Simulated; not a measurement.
# Geometry relaxation of Ru₁₂H (part 2 of 2)

The same run, continued: Ru₁₂H (slab, 13 atoms in the cell); DFT RPBE, scalar-relativistic, plane waves, PAW, no spin polarisation; cutoff 420 eV, 6×6×1 k-mesh, Gaussian smearing of 0.1 eV. The structure derives from an entry of the Crystallography Open Database. The input holds or restrains some coordinates.

Geometry of the input (Å; fractional positions):
```
5.4666  0.0000  0.0000
-2.7333  4.7342  0.0000
0.0000  0.0000  23.3165
Ru 0.1667  0.3333  0.3645
Ru 0.1667  0.8333  0.3645
Ru 0.6667  0.3333  0.3645
Ru 0.6667  0.8333  0.3645
Ru 0.3333  0.1667  0.4538
Ru 0.3333  0.6667  0.4538
Ru 0.8333  0.1667  0.4538
Ru 0.8333  0.6667  0.4538
Ru 0.1667  0.3333  0.5431
Ru 0.1667  0.8333  0.5431
Ru 0.6667  0.3333  0.5431
Ru 0.6667  0.8333  0.5431
H  0.6667  0.8333  0.6194
```

Output, continued:
```
--- Forces (eV/Å), atoms counted from 1 ---
  atom   1  Ru    -0.05478665     0.03163109    -0.06591488
  atom   2  Ru    -0.00000000    -0.06326217    -0.06591488
  atom   3  Ru     0.05478665     0.03163109    -0.06591488
  atom   4  Ru     0.00000000    -0.00000000     0.18001633
  atom   5  Ru    -0.00000000     0.00000000    -0.00898843
  atom   6  Ru     0.00038305     0.00022115     0.00380343
  atom   7  Ru     0.00000000    -0.00044231     0.00380343
  atom   8  Ru    -0.00038305     0.00022115     0.00380343
  atom   9  Ru    -0.01114820     0.00643642     0.00643785
  atom  10  Ru    -0.00000000    -0.01287284     0.00643785
  atom  11  Ru     0.01114820     0.00643642     0.00643785
  atom  12  Ru    -0.00000000     0.00000000    -0.00217452
  atom  13  H     -0.00000000    -0.00000000    -0.00177537
  max |Σ_I F_I| component: 5.72e-5 eV/Å
--- Band table (eV; the first three rows and the last of 7) ---
  k-point 0: bands = ["-70.5006", "-70.4094", "-70.3692", "-70.3692", "-69.8778", "-69.8584", "-69.7936", "-69.7936", "-69.7790", "-69.7790", "-69.7717", "-69.7551", "-40.8442", "-40.8442", "-40.8058", "-40.7366", "-40.6079", "-40.5723", "-40.5723", "-40.2693", "-40.2685", "-40.2685", "-40.1370", "-40.1224", "-40.1224", "-40.0887", "-40.0887", "-40.0091", "-39.9947", "-39.9947", "-39.9244", "-39.7878", "-39.7878", "-39.7682", "-39.7591", "-39.7591", "-39.7224", "-39.6642", "-39.6332", "-39.6323", "-39.6323", "-39.6064", "-39.6052", "-39.6052", "-39.4740", "-39.4740", "-39.4590", "-39.4590", "-4.3173", "-3.1214", "-3.1033", "-3.1033", "-3.0013", "-2.8950", "-2.8404", "-2.8404", "-2.6256", "-2.4344", "-2.4149", "-2.4149", "-1.5416", "-1.5123", "-1.5123", "-1.1310", "-0.9294", "-0.9294", "-0.6963", "-0.0191", "-0.0191", "0.1181", "0.1181", "0.2008", "0.2037", "0.2179", "0.2179", "0.4085", "0.4085", "0.5800", "1.0563", "1.0563", "1.1118", "1.5241", "1.5241", "1.9566", "2.1605", "2.1605", "2.2197", "2.2228", "2.2228", "2.7275", "2.7904", "2.7904", "3.0594", "3.3701", "3.3701", "3.4694", "3.4694", "3.9167", "3.9843", "3.9843", "4.0493", "4.0493", "4.0570", "4.0570", "4.0577", "4.0724", "4.7156", "4.7271", "4.7271", "4.7349", "4.7417", "4.7417", "5.3931", "5.8598", "5.8598", "5.8776"]
  k-point 1: bands = ["-70.4949", "-70.4109", "-70.3737", "-70.3693", "-69.8718", "-69.8530", "-69.7978", "-69.7936", "-69.7832", "-69.7790", "-69.7732", "-69.7566", "-40.8197", "-40.8078", "-40.7747", "-40.7210", "-40.6027", "-40.5693", "-40.5641", "-40.3035", "-40.3020", "-40.2576", "-40.1543", "-40.1063", "-40.1009", "-40.0935", "-40.0827", "-39.9980", "-39.9841", "-39.9817", "-39.8977", "-39.7889", "-39.7841", "-39.7667", "-39.7562", "-39.7531", "-39.7215", "-39.6755", "-39.6520", "-39.6510", "-39.6320", "-39.6306", "-39.6220", "-39.5960", "-39.5126", "-39.5014", "-39.4845", "-39.4689", "-4.0787", "-3.0207", "-2.9064", "-2.8921", "-2.8075", "-2.7681", "-2.7171", "-2.7041", "-2.3896", "-2.3294", "-2.2764", "-2.2654", "-1.4139", "-1.3373", "-1.3145", "-1.1139", "-0.8678", "-0.8333", "-0.6650", "-0.2283", "-0.2125", "-0.1348", "0.1098", "0.1622", "0.2729", "0.2839", "0.4497", "0.4683", "0.5097", "0.5300", "0.9779", "1.0921", "1.2404", "1.2960", "1.2973", "1.6645", "1.9909", "1.9963", "2.0351", "2.1186", "2.1895", "2.4342", "2.4587", "2.4753", "2.6849", "3.0300", "3.1014", "3.1126", "3.4311", "3.5600", "3.7948", "3.8104", "3.8147", "3.8263", "3.9074", "3.9238", "4.0387", "4.0443", "4.0636", "4.4032", "4.4654", "4.4825", "4.5696", "4.6257", "4.9350", "5.2986", "6.0382", "6.1479"]
  k-point 2: bands = ["-70.4811", "-70.4163", "-70.3824", "-70.3693", "-69.8558", "-69.8382", "-69.8115", "-69.7964", "-69.7936", "-69.7790", "-69.7753", "-69.7588", "-40.7602", "-40.7333", "-40.6967", "-40.6554", "-40.6013", "-40.5636", "-40.5478", "-40.3849", "-40.3743", "-40.2973", "-40.2283", "-40.1301", "-40.0422", "-40.0294", "-39.9706", "-39.9636", "-39.9551", "-39.9277", "-39.8579", "-39.7969", "-39.7905", "-39.7805", "-39.7514", "-39.7311", "-39.7227", "-39.7053", "-39.7003", "-39.6953", "-39.6869", "-39.6838", "-39.6297", "-39.5938", "-39.5880", "-39.5699", "-39.5131", "-39.4957", "-3.4545", "-2.8179", "-2.4768", "-2.4275", "-2.3670", "-2.3459", "-2.3261", "-2.3170", "-2.1220", "-1.9179", "-1.9038", "-1.8510", "-1.2374", "-1.0609", "-0.8131", "-0.7820", "-0.7591", "-0.7131", "-0.6755", "-0.6145", "-0.6009", "-0.5767", "-0.0355", "0.2106", "0.4339", "0.4798", "0.6643", "0.6725", "0.7014", "0.7021", "0.7187", "0.7933", "0.8046", "1.0116", "1.1471", "1.3806", "1.3889", "1.4722", "1.7666", "1.8021", "1.9186", "1.9195", "1.9654", "1.9734", "1.9897", "2.1041", "2.1775", "2.4331", "3.0109", "3.1605", "3.1647", "3.2733", "3.3474", "3.3562", "3.3821", "3.4452", "3.6882", "3.6987", "3.9122", "3.9500", "4.1626", "4.3423", "4.3754", "4.3875", "4.6520", "6.0268", "6.5573", "6.5625"]
  k-point 6: bands = ["-70.4681", "-70.4109", "-70.4062", "-70.3641", "-69.8291", "-69.8250", "-69.8115", "-69.8114", "-69.8103", "-69.7942", "-69.7716", "-69.7557", "-40.6577", "-40.6524", "-40.6176", "-40.5971", "-40.5926", "-40.5465", "-40.5309", "-40.5207", "-40.5131", "-40.2644", "-40.2589", "-40.2157", "-39.9395", "-39.9395", "-39.9001", "-39.8630", "-39.8606", "-39.8557", "-39.8527", "-39.8521", "-39.8493", "-39.8144", "-39.8028", "-39.7970", "-39.7907", "-39.7691", "-39.7092", "-39.7029", "-39.6987", "-39.6783", "-39.6063", "-39.5922", "-39.5912", "-39.5883", "-39.5803", "-39.5799", "-2.3598", "-2.2924", "-2.2886", "-2.2353", "-1.9873", "-1.7671", "-1.7513", "-1.7497", "-1.7201", "-1.7085", "-1.6056", "-1.3344", "-1.2336", "-1.2114", "-1.2106", "-1.1143", "-1.0876", "-0.5856", "-0.2866", "-0.2787", "-0.2426", "-0.2417", "-0.2312", "0.0398", "0.0928", "0.1393", "0.1588", "0.2202", "0.2608", "0.4096", "0.6522", "0.7366", "0.7654", "0.7965", "0.7988", "0.8573", "0.8681", "0.9192", "1.3354", "1.3683", "1.3694", "1.6737", "1.6817", "1.6926", "1.9063", "2.1827", "2.1935", "2.5739", "3.0123", "3.0140", "3.2411", "3.2631", "3.2631", "3.2868", "3.3860", "3.4315", "3.4703", "3.4801", "3.4839", "3.7767", "3.7921", "3.8024", "4.0302", "4.4231", "4.6415", "4.6438", "5.4235", "6.4416"]
--- Relaxed structure (4 steps of the walk, 4 accepted, 0 SCFs on fresh bases) ---
  F+E_penalty+E_count = -70640.48928468 eV   max|allowed force component| = 1.287e-2 eV/Å
  atoms:
    - { symbol: Ru, position: [0.16666666666666666, 0.33333333333333326, 0.3645483462] }
    - { symbol: Ru, position: [0.16666666666666663, 0.8333333333333334, 0.3645483462] }
    - { symbol: Ru, position: [0.6666666666666666, 0.33333333333333326, 0.3645483462] }
    - { symbol: Ru, position: [0.6666666666666666, 0.8333333333333334, 0.3645483462] }
    - { symbol: Ru, position: [0.33333333333333337, 0.16666666666666663, 0.4534619591536158] }
    - { symbol: Ru, position: [0.3318344951789302, 0.665917247589465, 0.45397321523694395] }
    - { symbol: Ru, position: [0.834082752410535, 0.16816550482106984, 0.45397321523694395] }
    - { symbol: Ru, position: [0.8340827524105351, 0.665917247589465, 0.45397321523694395] }
    - { symbol: Ru, position: [0.1657889193329077, 0.33421108066709226, 0.5429438644259816] }
    - { symbol: Ru, position: [0.16578891933290768, 0.8315778386658155, 0.5429438644259816] }
    - { symbol: Ru, position: [0.6684221613341848, 0.33421108066709226, 0.5429438644259816] }
    - { symbol: Ru, position: [0.6666666666666666, 0.8333333333333334, 0.5435227293703601] }
    - { symbol: H, position: [0.6666666666666666, 0.8333333333333334, 0.6141505301321589] }
```

Trajectory as extended XYZ (Å, eV, eV/Å), 4 frames, from step=1 to step=4:
```
13
Lattice="5.4666 0.0000 0.0000 -2.7333 4.7342 0.0000 0.0000 0.0000 23.3165" Properties=species:S:1:pos:R:3:forces:R:3 step=1 energy=-70640.39501
Ru    0.0000    1.5781    8.5000   -0.0528   0.0305  -0.0592
Ru   -1.3666    3.9452    8.5000    0.0000  -0.0609  -0.0592
Ru    2.7333    1.5781    8.5000    0.0528   0.0305  -0.0592
Ru    1.3666    3.9452    8.5000    0.0000   0.0000   0.0954
Ru    1.3666    0.7890   10.5816    0.0000   0.0000  -0.1015
Ru    0.0000    3.1561   10.5816   -0.1312  -0.0757   0.1195
Ru    4.0999    0.7890   10.5816    0.0000   0.1515   0.1195
Ru    2.7333    3.1561   10.5816    0.1312  -0.0757   0.1195
Ru    0.0000    1.5781   12.6631   -0.0940   0.0543  -0.0863
Ru   -1.3666    3.9452   12.6631    0.0000  -0.1086  -0.0863
Ru    2.7333    1.5781   12.6631    0.0940   0.0543  -0.0863
Ru    1.3666    3.9452   12.6631    0.0000   0.0000   1.2934
H     1.3666    3.9452   14.4431    0.0000   0.0000  -1.2100
13
Lattice="5.4666 0.0000 0.0000 -2.7333 4.7342 0.0000 0.0000 0.0000 23.3165" Properties=species:S:1:pos:R:3:forces:R:3 step=2 energy=-70640.46634
Ru    0.0000    1.5781    8.5000   -0.0615   0.0355  -0.0389
Ru   -1.3666    3.9452    8.5000    0.0000  -0.0710  -0.0389
Ru    2.7333    1.5781    8.5000    0.0615   0.0355  -0.0389
Ru    1.3666    3.9452    8.5000    0.0000   0.0000   0.2144
Ru    1.3666    0.7890   10.5737    0.0000   0.0000  -0.0627
Ru   -0.0061    3.1526   10.5890    0.0107   0.0062  -0.1124
Ru    4.0999    0.7960   10.5890    0.0000  -0.0123  -0.1124
Ru    2.7394    3.1526   10.5890   -0.0107   0.0062  -0.1124
Ru   -0.0051    1.5810   12.6557   -0.0171   0.0099   0.0926
Ru   -1.3666    3.9392   12.6557    0.0000  -0.0197   0.0926
Ru    2.7384    1.5810   12.6557    0.0171   0.0099   0.0926
Ru    1.3666    3.9452   12.6770    0.0000   0.0000  -0.7736
H     1.3666    3.9452   14.2669    0.0000   0.0000   0.7931
13
Lattice="5.4666 0.0000 0.0000 -2.7333 4.7342 0.0000 0.0000 0.0000 23.3165" Properties=species:S:1:pos:R:3:forces:R:3 step=3 energy=-70640.48904
Ru    0.0000    1.5781    8.5000   -0.0562   0.0324  -0.0576
Ru   -1.3666    3.9452    8.5000    0.0000  -0.0648  -0.0576
Ru    2.7333    1.5781    8.5000    0.0562   0.0324  -0.0576
Ru    1.3666    3.9452    8.5000    0.0000   0.0000   0.1876
Ru    1.3666    0.7890   10.5739    0.0000   0.0000  -0.0040
Ru   -0.0061    3.1526   10.5853   -0.0015  -0.0009   0.0177
Ru    4.0999    0.7961   10.5853    0.0000   0.0017   0.0177
Ru    2.7394    3.1526   10.5853    0.0015  -0.0009   0.0177
Ru   -0.0062    1.5816   12.6616   -0.0191   0.0110  -0.0146
Ru   -1.3666    3.9380   12.6616    0.0000  -0.0220  -0.0146
Ru    2.7395    1.5816   12.6616    0.0191   0.0110  -0.0146
Ru    1.3666    3.9452   12.6755    0.0000   0.0000  -0.0702
H     1.3666    3.9452   14.3177    0.0000   0.0000   0.0523
13
Lattice="5.4666 0.0000 0.0000 -2.7333 4.7342 0.0000 0.0000 0.0000 23.3165" Properties=species:S:1:pos:R:3:forces:R:3 step=4 energy=-70640.48929
Ru    0.0000    1.5781    8.5000   -0.0548   0.0316  -0.0659
Ru   -1.3666    3.9452    8.5000    0.0000  -0.0633  -0.0659
Ru    2.7333    1.5781    8.5000    0.0548   0.0316  -0.0659
Ru    1.3666    3.9452    8.5000    0.0000   0.0000   0.1800
Ru    1.3666    0.7890   10.5732    0.0000   0.0000  -0.0090
Ru   -0.0061    3.1526   10.5851    0.0004   0.0002   0.0038
Ru    4.0999    0.7961   10.5851    0.0000  -0.0004   0.0038
Ru    2.7394    3.1526   10.5851   -0.0004   0.0002   0.0038
Ru   -0.0072    1.5822   12.6596   -0.0111   0.0064   0.0064
Ru   -1.3666    3.9369   12.6596    0.0000  -0.0129   0.0064
Ru    2.7405    1.5822   12.6596    0.0111   0.0064   0.0064
Ru    1.3666    3.9452   12.6731    0.0000   0.0000  -0.0022
H     1.3666    3.9452   14.3199    0.0000   0.0000  -0.0018
```

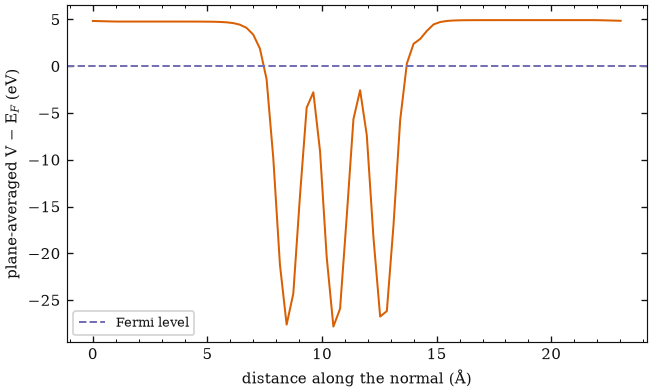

*Plane average of the electrostatic potential energy of an electron across the cell, from the Fermi level.*

The vacuum level lies 4.92 eV above the Fermi level on the upper side and 4.77 eV on the lower.

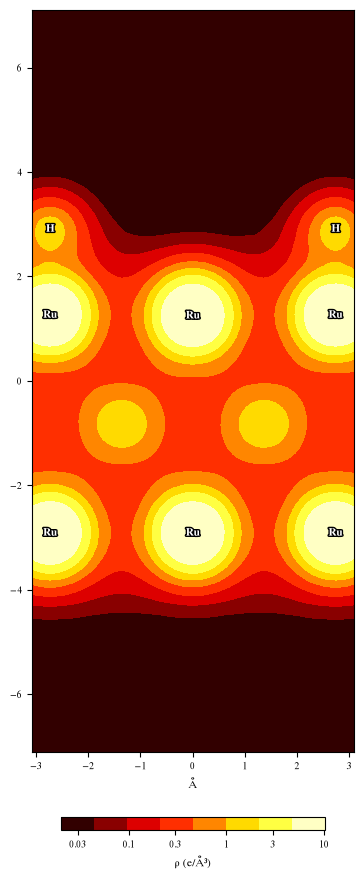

*Valence pseudo-density on the (010) plane of the calculation cell, a cut from vacuum to vacuum.*

Atoms in the plane: Ru and H. Ru–H (1.65 Å): ρ at the midpoint is about 1.8 e/Å³, with its minimum of 0.91 e/Å³ about 1.1 Å from Ru. The density dies away to nearly zero in the vacuum. The fields are those of the smooth PAW valence density.

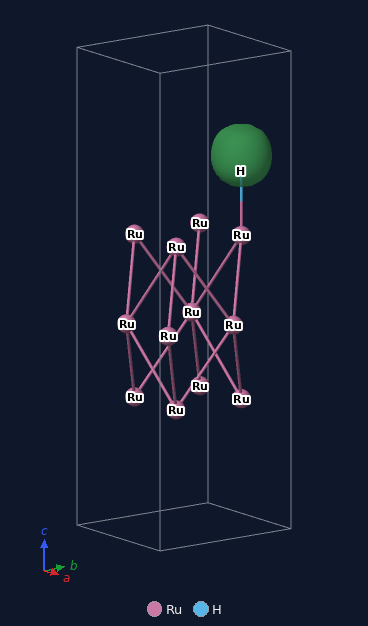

*Isosurface of the ELF at 0.9 (green), seen slightly off an axis. Only the valence region is drawn (cores and ρ < 0.01 e/Å³ removed). Sticks mark near contacts.*

Counts are for one cell; the picture repeats the cell along the surface.  Values along the shortest contacts: Ru–H (1.65 Å): the ELF climbs to about 1 towards the hydrogen, as it does in any bond to H. Ru–Ru (2.60 Å): the ELF is about 0.35 at the midpoint (no localised pair between them).

Results in brief:

- outcome: converged under the restraints of the input
- electrons treated: 193
- free energy: −70640.4893 eV
- work function, top face: 4.92 eV
- work function, bottom face: 4.77 eV
- Fermi energy: 2.949 eV
- gap on the k-point mesh: none (metallic)
- final volume: 603.43 Å³
- work function (upper face): 4.92 eV
- largest force (length of the vector) at the end, held atoms and coordinates included: 0.180 eV/Å
- hardware: 2 threads of Intel Xeon (Sapphire Rapids), 32 GiB of memory available, shared host
- wall time: 89 s (CPU time 2.9 min)
- peak memory: 1.2 GiB
